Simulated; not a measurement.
The calculation's input:

```
crystal:
  lattice:
    - [0.0, 2.927, 2.927]
    - [2.927, 0.0, 2.927]
    - [2.927, 2.927, 0.0]
  atoms:
    - { symbol: La, position: [0.0, 0.0, 0.0] }
    - { symbol: S, position: [0.5, 0.5, 0.5] }
hamiltonian:
  xc: lda
  pseudopotentials: { kind: paw }
kpoints:
  mp_grid: { grid: [8, 8, 8] }
scf:
  occupations: { method: fermi_dirac, width: 0.05 }
output:
  forces: true
  stress: true
  eigenvalues: true
  write_density: true
  write_potential: true
  elf: true
  volumetric_format: npy
```

Run with:

```sh
dft run input.yaml --threads 2 --pin off --max-ram 5120MiB --backend cpu --events-out ev --progress --plain --runs-dir out
```

Below, planes, directions and counts refer to the conventional cell (a = 5.85 Å, b = 5.85 Å, c = 5.85 Å, α = 90.00°, β = 90.00°, γ = 90.00°).

Space group Fm-3m; computed pressure about −4 GPa in this cell.

Theory: Kohn-Sham DFT of a periodic cell, LDA, built-in PAW.

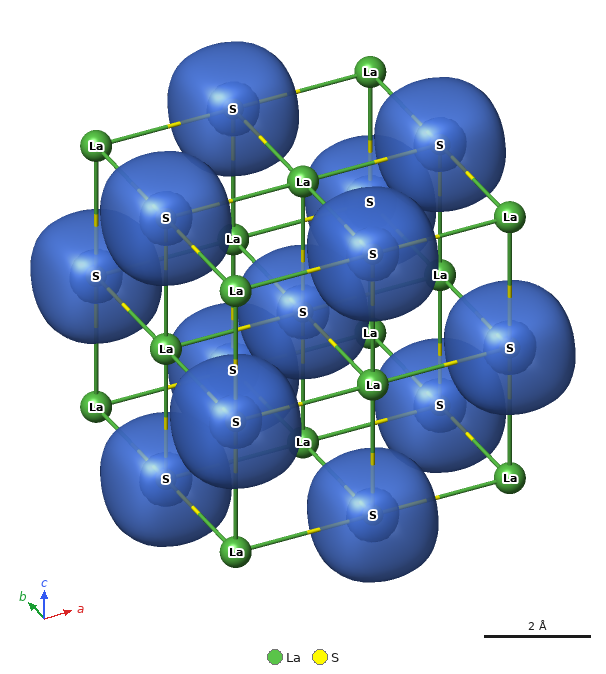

LaS. Isosurface of the electron localisation function at 0.65 (blue), seen at an oblique angle. Core shells and regions of very low density are left out. Sticks mark near contacts.

Core electrons are frozen (PAW), and the valence fields are smoothed inside the atomic spheres.

### Identify the bonds, lone pairs and shells in this picture.

The surface consists of four regions wrapped around S (the valence shell of each), counted in one cell of 8 atoms. Regions shared between cells count once.

Values along some short contacts:
La–S (2.93 Å): the ELF peaks at about 0.85 in the valence shell of S, 0.8 Å from its nucleus, and drops to about 0.15 between the two atoms: no localised pair shows between them.

Timing: the LDA single point behind this (2 atoms in its input) took 1 s (wall time) on 2 threads of Arm Neoverse V1, with a peak memory of 0.31 GiB. The host was shared with other jobs. The program was a development build.
